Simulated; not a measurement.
Fe15Co

The calculation's input:

```
crystal:
  lattice:
    - [5.5248942677, 0.0, 0.0]
    - [0.0, 5.5248942677, 0.0]
    - [0.0, 0.0, 5.5248942677]
  atoms:
    - { symbol: Fe, position: [0.5, 0.5, 0.5], spin: 2.35 }
    - { symbol: Fe, position: [0.5, 0.0, 0.5], spin: 2.37 }
    - { symbol: Fe, position: [0.5, 0.5, 0.0], spin: 2.37 }
    - { symbol: Fe, position: [0.0, 0.5, 0.5], spin: 2.37 }
    - { symbol: Fe, position: [0.5, 0.0, 0.0], spin: 2.36 }
    - { symbol: Fe, position: [0.0, 0.0, 0.5], spin: 2.36 }
    - { symbol: Fe, position: [0.0, 0.5, 0.0], spin: 2.36 }
    - { symbol: Fe, position: [0.2499872519, 0.2499872519, 0.2499872519], spin: 2.47 }
    - { symbol: Fe, position: [0.2499872519, 0.7500127481, 0.2499872519], spin: 2.47 }
    - { symbol: Fe, position: [0.2499872519, 0.2499872519, 0.7500127481], spin: 2.47 }
    - { symbol: Fe, position: [0.7500127481, 0.2499872519, 0.2499872519], spin: 2.47 }
    - { symbol: Fe, position: [0.7500127481, 0.7500127481, 0.2499872519], spin: 2.47 }
    - { symbol: Fe, position: [0.2499872519, 0.7500127481, 0.7500127481], spin: 2.47 }
    - { symbol: Fe, position: [0.7500127481, 0.2499872519, 0.7500127481], spin: 2.47 }
    - { symbol: Fe, position: [0.7500127481, 0.7500127481, 0.7500127481], spin: 2.47 }
    - { symbol: Co, position: [0.0, 0.0, 0.0], spin: 1.91 }
basis:
  ecutwfc: 420
kpoints:
  mp_grid: { grid: [6, 6, 6] }
hamiltonian:
  xc: pbesol
scf:
  occupations: { method: gaussian, width: 0.1 }
output:
  forces: true
  stress: true
  eigenvalues: true
  populations: true
  write_density: true
  write_potential: true
  elf: true
  volumetric_format: npy
magnetization:
  spin_polarized: true
relax:
  adjacent_minimum: "off"
  f_tol: 0.01
  max_steps: 30
```

Launched as:

```sh
dft run input.yaml --threads 4 --pin off --max-ram 10240MiB --backend cpu --events-out ev --progress --plain --runs-dir out
```

Below, planes, directions and counts refer to the conventional cell (a = 5.52 Å, b = 5.52 Å, c = 5.52 Å, α = 90.00°, β = 90.00°, γ = 90.00°).

Space group Pm-3m; a structure from a database of computed crystals, not necessarily the ambient phase; changed on purpose from its base cell (volume × 0.97, shape and atoms relaxed); computed pressure about 7 GPa in this cell; spin-polarised.

The calculation used an electronic-structure code, DFT PBEsol, scalar-relativistic, plane waves, PAW.

> What can the converged valence pseudo-density, electron localisation function and spin density tell about the bonding?

Fe–Fe (2.39 Å): ρ is about 0.4 e/Å³ halfway; the ELF is about 0.25 at the midpoint (no shared electron pair shows on this line).
Fe–Co (2.39 Å): the density is about 0.4 e/Å³ at the midpoint; the ELF is about 0.25 at the midpoint; no shared electron pair shows on this line.
The largest spin moments sit on Fe: +2.1 μB (×15); Co: +1.7 μB in one cell of 16 atoms: parallel main moments (a ferromagnetic arrangement) in this solution. The cell of the calculation (16 atoms) carries 33.4 μB of net spin moment.

> Does the calculation make it a metal, or give it a gap?

It is metallic or semimetallic at this level of theory: no gap opens.

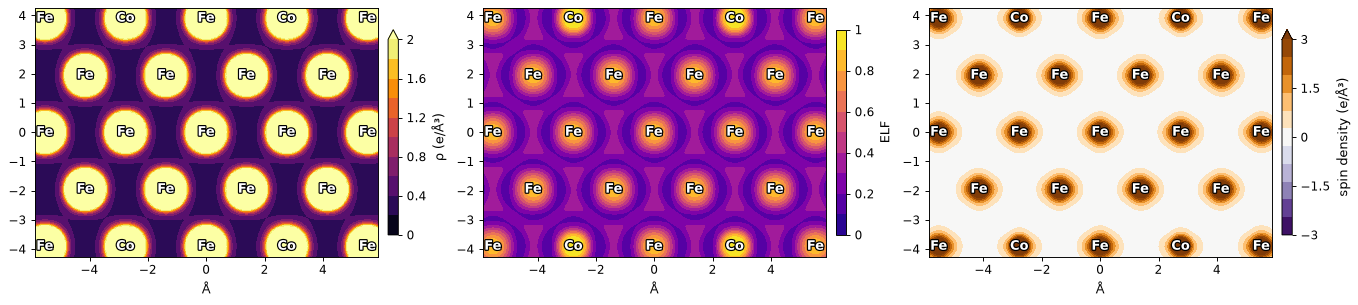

Computed valence pseudo-density, electron localisation function and spin density on the (101̄) plane of the conventional cell, in this order. 

The density is the valence pseudo-density of a PAW calculation; it isn't the true density close to the nuclei.

Cost: the PBEsol relaxation behind this (16 atoms in its input) needed 2.6 min of wall time on 4 threads of Intel Xeon at 2.5 GHz (Skylake/Cascade Lake), with a peak memory of 1.6 GiB. The host was shared, and the program was a development build.
